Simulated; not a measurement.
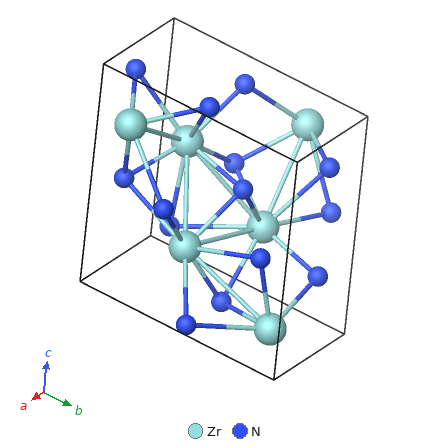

System: Zr₃N₄, space group I-43d (No. 220). The picture shows the cell.

Structure:
```
CELL_PARAMETERS angstrom
-3.38789 3.38789 3.38789
3.38789 -3.38789 3.38789
3.38789 3.38789 -3.38789
ATOMIC_POSITIONS crystal
Zr 0.87500 0.12500 0.75000
Zr 0.37500 0.25000 0.62500
Zr 0.12500 0.75000 0.87500
Zr 0.75000 0.87500 0.12500
Zr 0.25000 0.62500 0.37500
Zr 0.62500 0.37500 0.25000
N 0.62957 0.62957 0.62957
N 0.50000 0.00000 0.37043
N 0.00000 0.37043 0.50000
N 0.37043 0.50000 0.00000
N 0.00000 0.87043 0.50000
N 0.87043 0.50000 0.00000
N 0.12957 0.12957 0.12957
N 0.50000 0.00000 0.87043
```

Calculation: Born effective charges by linear response at the zone centre, in units of the proton charge, Cartesian axes of the given cell; DFT, r2SCAN, plane waves, PAW. Level: r2SCAN, no spin polarisation.

periodic directions 3; potentials PAW; wave cutoff 500 eV; k mesh 4×4×4.

Describe the result: the mean Born effective charge of each atom. The cases: Zr 1; Zr 2; Zr 3; Zr 4; Zr 5; Zr 6; N 1; N 2; N 3; N 4; N 5; N 6; N 7; N 8.

Zr 1, Zr 2, Zr 3, Zr 4, Zr 5 and Zr 6 share the largest size, 5.11 e, and the charges add up to 0.00 e. Zr 1, Zr 2, Zr 3, Zr 4, Zr 5 and Zr 6 are equally anisotropic; for Zr 1: its diagonal components run from 4.72 to 5.30 e.

```json
{"atom": "Zr 1", "mean Born effective charge (e)": "5.11", "Born charge xx (e)": "5.304", "Born charge zz (e)": "4.720"}
{"atom": "Zr 2", "mean Born effective charge (e)": "5.11", "Born charge xx (e)": "5.304", "Born charge zz (e)": "5.304"}
{"atom": "Zr 3", "mean Born effective charge (e)": "5.11", "Born charge xx (e)": "5.304", "Born charge zz (e)": "5.304"}
{"atom": "Zr 4", "mean Born effective charge (e)": "5.11", "Born charge xx (e)": "4.720", "Born charge zz (e)": "5.304"}
{"atom": "Zr 5", "mean Born effective charge (e)": "5.11", "Born charge xx (e)": "4.720", "Born charge zz (e)": "5.304"}
{"atom": "Zr 6", "mean Born effective charge (e)": "5.11", "Born charge xx (e)": "5.304", "Born charge zz (e)": "4.720"}
{"atom": "N 1", "mean Born effective charge (e)": "-3.83", "Born charge xx (e)": "-3.832", "Born charge zz (e)": "-3.832"}
{"atom": "N 2", "mean Born effective charge (e)": "-3.83", "Born charge xx (e)": "-3.832", "Born charge zz (e)": "-3.832"}
{"atom": "N 3", "mean Born effective charge (e)": "-3.83", "Born charge xx (e)": "-3.832", "Born charge zz (e)": "-3.832"}
{"atom": "N 4", "mean Born effective charge (e)": "-3.83", "Born charge xx (e)": "-3.832", "Born charge zz (e)": "-3.832"}
{"atom": "N 5", "mean Born effective charge (e)": "-3.83", "Born charge xx (e)": "-3.832", "Born charge zz (e)": "-3.832"}
{"atom": "N 6", "mean Born effective charge (e)": "-3.83", "Born charge xx (e)": "-3.832", "Born charge zz (e)": "-3.832"}
{"atom": "N 7", "mean Born effective charge (e)": "-3.83", "Born charge xx (e)": "-3.832", "Born charge zz (e)": "-3.832"}
{"atom": "N 8", "mean Born effective charge (e)": "-3.83", "Born charge xx (e)": "-3.832", "Born charge zz (e)": "-3.832"}
```

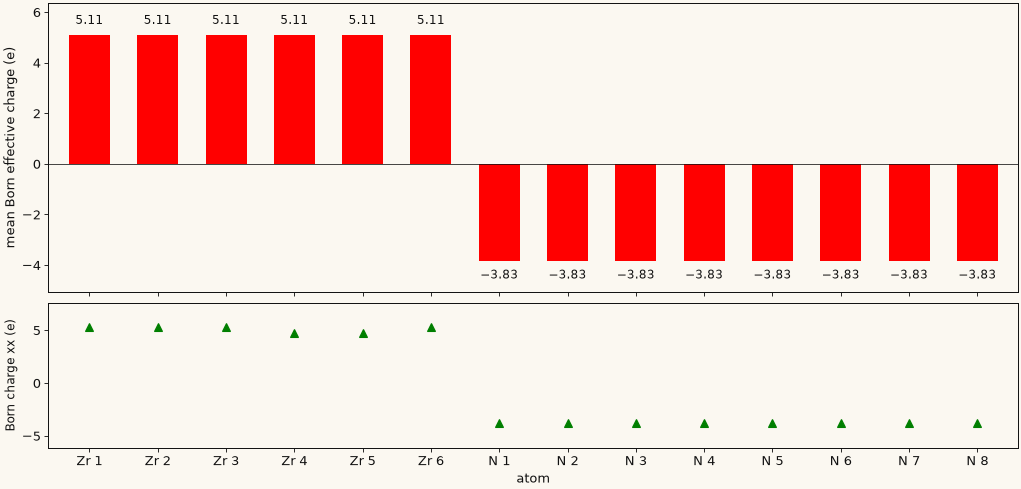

Keep in mind: empty bands loosely converged; reference bands not vouched for.

The run behind this (14 atoms in its input) took 69 s on one NVIDIA H100 GPU, with 2 threads of AMD EPYC 7R13 (Zen 3). The host was shared, so the time is rough. The program was a development build.
